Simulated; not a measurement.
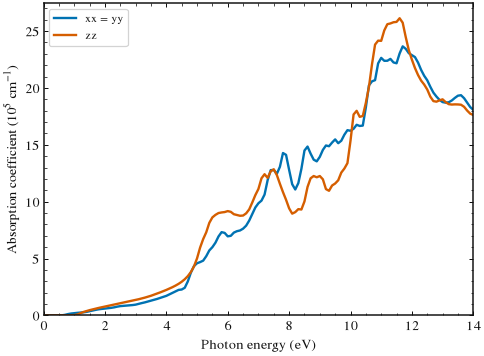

Optical absorption coefficient from interband transitions, 18×18×4 mesh, 0.1 eV broadening. System: InGa₃N₄, space group P3m1 (No. 156), 8 atoms in the cell. Level of theory: DFT PBEsol, scalar-relativistic, plane waves, PAW, no spin polarisation, 12×12×4 k mesh.

The smallest direct gap is 0.68 eV; the absorption coefficient reaches a twentieth of its peak at about 3.3 eV, so absorption builds up slowly above the gap. The most prominent peaks of the absorption coefficient (xx = yy) lie at 7.8 eV (14) and 11.7 eV (24), heights in 10⁵ cm⁻¹. For zz they lie at 7.5 eV (13) and 11.6 eV (26). Two diagonal components agree and the third differs: the response is uniaxial. It absorbs visible light at this level: direct transitions start below the visible range, in the infrared (semilocal gaps are too small, so the true onset lies higher).

Independent particles: no excitons or local fields.

Time and hardware: the PBEsol single point behind this (8 atoms in its input) took 5.5 min of wall time on 4 threads of Intel Xeon at 2.5 GHz (Skylake/Cascade Lake), with a peak memory of 3.2 GiB. The host was shared with other jobs. The program was a development build.
